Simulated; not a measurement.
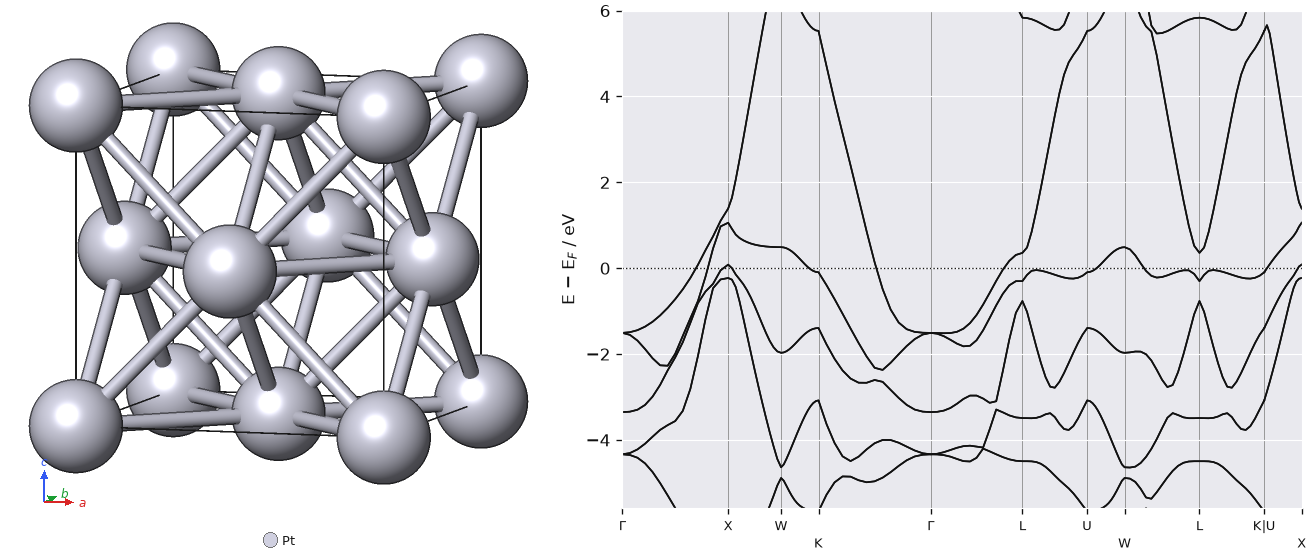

Band structure, beside the structure. Energies are counted from the Fermi level.

This input was run:

```yaml
crystal:
  lattice:
    - [0.0, 1.9609, 1.9609]
    - [1.9609, 0.0, 1.9609]
    - [1.9609, 1.9609, 0.0]
  atoms:
    - { symbol: Pt, position: [0.0, 0.0, 0.0] }
hamiltonian:
  xc: pbesol
  pseudopotentials: { kind: paw_fr }
magnetization:
  noncollinear: true
  spin_orbit: true
kpoints:
  mp_grid: { grid: [12, 12, 12] }
  band_path:
    path:
      - [[0.0, 0.0, 0.0], [0.5, 0.0, 0.5], [0.5, 0.25, 0.75], [0.375, 0.375, 0.75], [0.0, 0.0, 0.0], [0.5, 0.5, 0.5], [0.625, 0.25, 0.625], [0.5, 0.25, 0.75], [0.5, 0.5, 0.5], [0.375, 0.375, 0.75]]
      - [[0.625, 0.25, 0.625], [0.5, 0.0, 0.5]]
    npoints: 14
scf:
  occupations: { method: fermi_dirac, width: 0.05 }
  n_extra_bands: 6
output:
  forces: true
  stress: true
  eigenvalues: true
  fatbands: false
  write_density: true
  write_potential: true
  elf: true
  volumetric_format: npy
```

System: fcc Pt, space group Fm-3m (No. 225), 1 atom in the primitive cell.

Computed with an electronic-structure code: PBEsol, built-in PAW, spin-orbit coupling, no magnetisation, 12×12×12 k mesh, 420 eV cutoff, Fermi-Dirac smearing of 0.05 eV.

Is there a gap at the Fermi level?

Answer. A metal: bands cross the Fermi level along this path.

Which levels at K lie nearest to the Fermi level?

Answer. At K the nearest levels lie 0.09 eV below and 5.53 eV above the Fermi level.

The PAW data sets were made with another functional.

The PBEsol band structure with spin-orbit coupling behind this took 4.8 s of wall time on 2 threads of Arm Neoverse V2, with a peak memory of 0.38 GiB. Launch command: `dft run input.yaml --threads 2 --pin off --max-ram 5632MiB --backend cpu --events-out ev --progress --plain --runs-dir out`. The host was shared, so the time is rough. The program was a development build.
